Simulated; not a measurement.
H₂Pt₄S₈O (slab)

Input file:

```
crystal:
  lattice:
    - [7.1666166682, 0.0, 0.0]
    - [-3.5833083341, 6.2064720939, 0.0]
    - [0.0, 0.0, 21.0189432108]
  atoms:
    - { symbol: S, position: [0.3333333333, 0.1666666667, 0.3806090496] }
    - { symbol: S, position: [0.3333333333, 0.6666666667, 0.3806090496] }
    - { symbol: S, position: [0.8333333333, 0.1666666667, 0.3806090496] }
    - { symbol: S, position: [0.8333333333, 0.6666666667, 0.3806090496] }
    - { symbol: Pt, position: [0.0, 0.0, 0.4385442635] }
    - { symbol: Pt, position: [0.0, 0.5, 0.4385442635] }
    - { symbol: Pt, position: [0.5, 0.0, 0.4385442635] }
    - { symbol: Pt, position: [0.5, 0.5, 0.4385442635] }
    - { symbol: S, position: [0.1666666667, 0.3333333333, 0.4964824264] }
    - { symbol: S, position: [0.1666666667, 0.8333333333, 0.4964824264] }
    - { symbol: S, position: [0.6666666667, 0.3333333333, 0.4964824264] }
    - { symbol: S, position: [0.6666666667, 0.8333333333, 0.4964824264] }
    - { symbol: O, position: [0.4166666667, 0.8333333333, 0.5630890101] }
    - { symbol: H, position: [0.4765683687, 0.7671196361, 0.5919296608] }
    - { symbol: H, position: [0.3567649646, 0.8995470306, 0.5919296608] }
basis:
  ecutwfc: 420
kpoints:
  mp_grid: { grid: [3, 3, 1] }
hamiltonian:
  xc: pbe
  dispersion: d3bj
scf:
  occupations: { method: gaussian, width: 0.05 }
output:
  forces: true
  eigenvalues: true
  write_density: true
  write_potential: true
  elf: true
  volumetric_format: npy
relax:
  adjacent_minimum: "off"
  f_tol: 0.04
  max_steps: 100
  constraints: [{ sites: [0, 1, 2, 3] }]
efield:
  axis: 3
  dipole_correction: true
  ramp_width: 0.04
```

Run with:

```sh
dft run input.yaml --threads 2 --pin off --max-ram 5120MiB --backend cpu --events-out ev --progress --plain --runs-dir out
```

The fields are those of the relaxed geometry.

Method: DFT PBE+D3(BJ), scalar-relativistic, plane waves, PAW.

In a PAW calculation such maps are meaningful between the atoms, not at the nuclei.

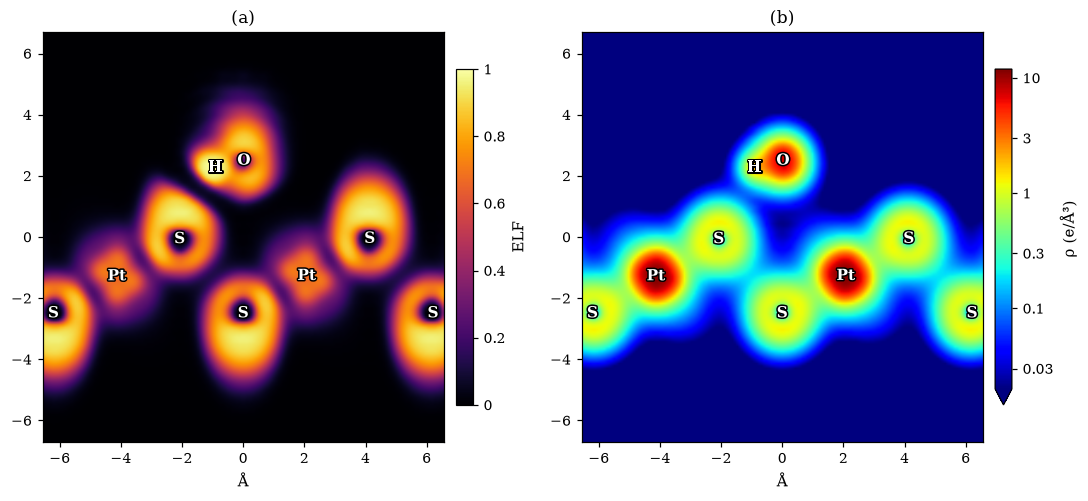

Figure 1. (a) ELF; (b) valence electron density on the (110) plane of the calculation cell, a cut from vacuum to vacuum.

**What does the map show?**

- The section cuts through S, Pt, O and H sites.
- O–H (0.97 Å): the density is about 3.8 e/Å³ at the midpoint; the ELF climbs to about 1 towards the hydrogen, as it does in any bond to H: a covalent bond by its length.
- Pt–S (2.39 Å): the density is about 0.66 e/Å³ at the midpoint; the ELF peaks at about 0.90 in the valence shell of S, 0.8 Å from its nucleus, and is about 0.45 at the midpoint.
- The density dies away to nearly zero in the vacuum.
- The ELF also peaks beside O, away from the bonds: lone-pair regions.
- The features right at Pt lie inside the PAW spheres, where the map follows smoothed inner orbitals and isn't to be read closely.

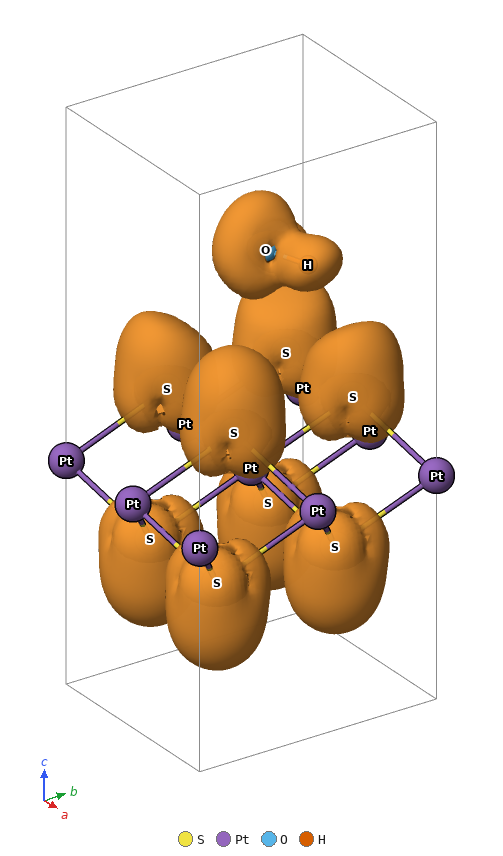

Figure 2. Isosurface of the electron localisation function at 0.75 (orange), seen slightly off an axis. Only the valence region is drawn (cores and ρ < 0.01 e/Å³ removed). Sticks mark near contacts.

**What do the ELF domains correspond to?**

At this value the surface marks out eight regions wrapped around S (the valence shell of each) and one joined region spread over several atoms (H, O), in which their bonds and any lone pairs are merged, counted in one cell of 15 atoms. Counts are for one cell; the picture repeats the cell along the surface.

**Metal or insulator at this level of theory?**

It is gapped, with a Kohn–Sham gap of 2.0 eV on the k-point mesh (the band edges may lie off the mesh, which would make the gap smaller).

Timing: the PBE+D3(BJ) relaxation behind this (15 atoms in its input) took 8.6 min on 2 threads of Arm Neoverse V1, with a peak memory of 1.3 GiB. The host was shared, so the time is rough. The program was a development build.
